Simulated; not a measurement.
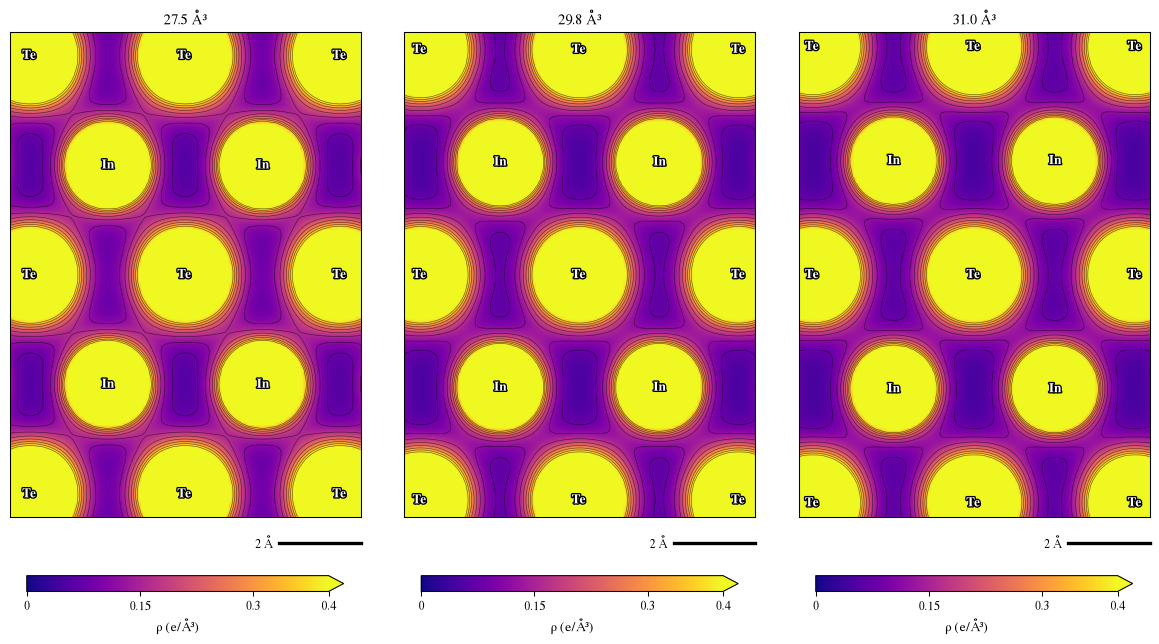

InTe. The valence charge density (pseudo) of cells scaled evenly to different volumes (given per atom above each panel), on the (11̄0) plane of each (indices in the axes of the cell below), at one length scale and on one colour scale.

A structure from a database of computed crystals, not necessarily the ambient phase.

All numbers below come from Kohn-Sham DFT of a periodic cell, LDA, built-in PAW.

Core electrons are frozen (PAW), and the valence fields are smoothed inside the atomic spheres.

The largest cell:

```
Te In
1.0
     3.95850    0.00000    0.00000
     0.00000    3.95850    0.00000
     0.00000    0.00000    3.95850
Te In
1 1
Direct
  0.50000 0.50000 0.50000
  0.00000 0.00000 0.00000
```

| volume (Å³/atom) | In–Te contact in the plane (Å) | ρ at its midpoint (e/Å³) | pressure (GPa) | 
| --- | --- | --- | --- |
| 27.50 | 3.294 | 0.166 | −1.8 | 
| 29.26 | 3.362 | ? | ? | 
| 29.84 | 3.384 | 0.144 | −4.3 | 
| 31.01 | 3.428 | 0.134 | −5.3 | 

Question: What values belong in the row with question marks?

Answer: Over the known rows ln ρ falls by 1.60 per Å of In–Te distance (a least-squares line), which gives 0.149 e/Å³ at 3.362 Å; the calculation gives 0.149 e/Å³. For the pressure, a straight line in volume between the neighbouring rows gives −3.7 GPa; the calculation gives −3.7.

Cost: 4 timed runs behind this (LDA single point; inputs of 2 atoms) needed 1.9 to 2.2 s of wall time each, on 2 threads of Intel Xeon at 2.5 GHz (Skylake/Cascade Lake). Launch command: `dft run input.yaml --threads 2 --pin off --max-ram 5632MiB --backend cpu --events-out ev --progress --plain --runs-dir out`. The hosts were shared with other jobs. The program was a development build.
